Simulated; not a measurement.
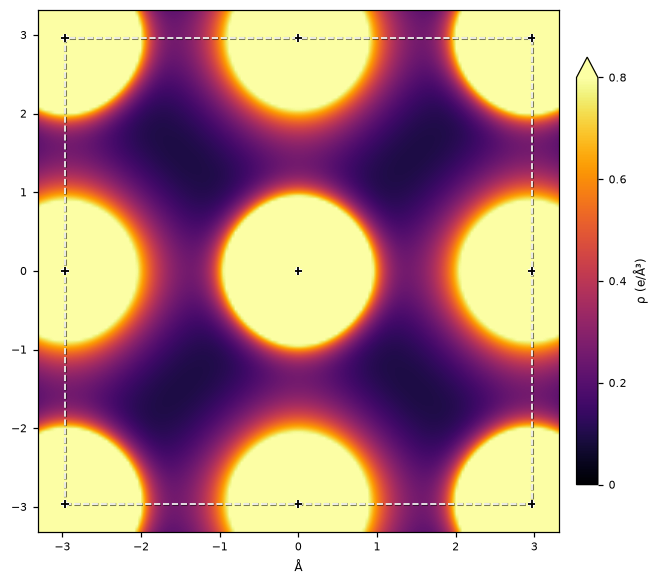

The valence charge density (pseudo) on a plane through atoms (crosses mark nuclei in the plane).

These are results of an electronic-structure code, DFT LDA, scalar-relativistic, plane waves, PAW, not measurements.

Candidates:
A. SnF₄, a = 4.04 Å, b = 4.04 Å, c = 7.57 Å, α = 90.00°, β = 90.00°, γ = 90.00°. Space group I4/mmm.
B. LuSb, a = 5.93 Å, b = 5.93 Å, c = 5.93 Å, α = 90.00°, β = 90.00°, γ = 90.00°. Space group Fm-3m; a cell that goes back to a database of computed crystals (as listed there, or changed since), not necessarily the ambient phase.
C. CuO (slab), a = 2.85 Å, b = 5.79 Å, c = 28.66 Å, α = 90.00°, β = 90.00°, γ = 90.10°. Computed without spin polarisation.

Question: Which system is this?

Answer: Candidate B: LuSb on the (001) plane of the conventional cell, which holds Lu and Sb. Lu–Sb (2.96 Å): ρ at the midpoint is about 0.27 e/Å³.

Run times: 3 timed runs behind this (inputs of 2 to 24 atoms) took 54 s to 23 min of wall time each, on 1 to 2 threads of various AMD EPYC, Arm Neoverse and Intel Xeon processors. The hosts were shared, and the program was a development build.
